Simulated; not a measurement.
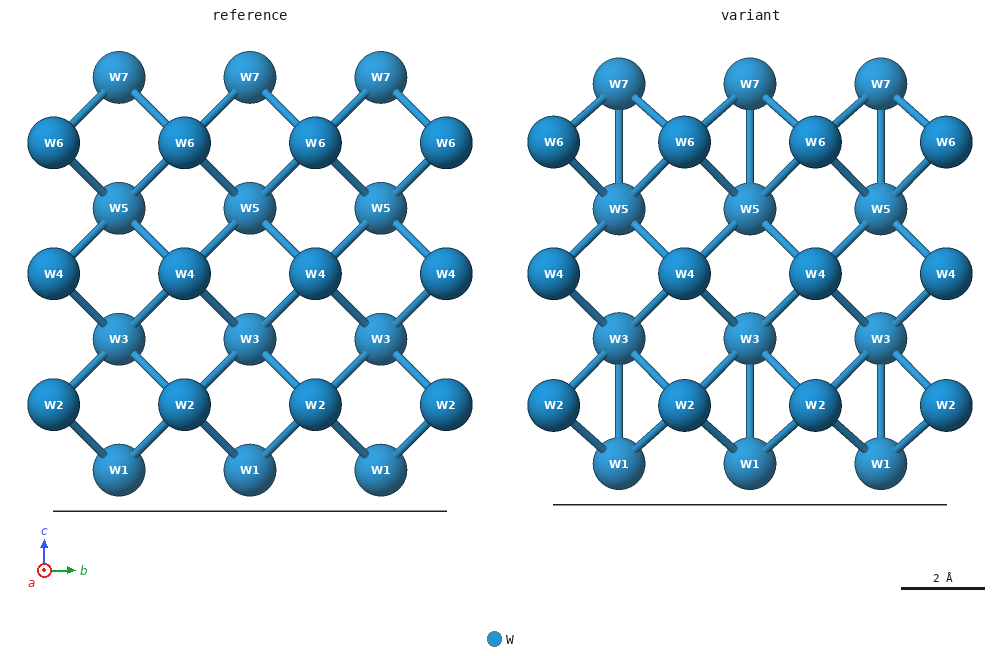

Left: a (1 0 0) slab of W as cut from the relaxed bulk. Right: the same structure after one change, at the same scale. A ball-and-stick model of the 2 × 3 repeat of the cell, outlined in the plane, without the vacuum, seen along the a axis.

The calculation used DFT PBE, scalar-relativistic, plane waves, PAW. Set-up: plane-wave cutoff 420 eV; occupations gaussian; smearing width 0.1 eV; no spin polarisation. The k-mesh is chosen for each cell (11×11×21, 11×11×1).

The atoms of the slab are relaxed at the bulk's in-plane cell.

How do the computed properties respond?

The surface energy (mean of the two faces) falls from 4.26 to 3.98 J/m². The top spacing, between the W and W planes, goes from 1.59 to 1.41 Å (−11.1 %), the bottom one (W to W) from 1.59 to 1.41 Å (−11.1 %). The lattice vectors keep their values. The largest moves relative to the layer's centre, 0.16 Å, are those of W1 and W7. W1 goes along the normal (+c). Some distances before and after: W–W 3.184 → 3.041 Å, W–W 2.757 → 2.659 to 2.777 Å.

Wall times, where recorded: PBE single point (2 runs), 7.3 to 29 s each; PBE relaxation (7 atoms), 3.8 min. They ran on one thread of virtual AMD Turin (Zen 5). The times give a sense of scale, and aren't a controlled comparison. The hosts were shared, and the program was a development build.
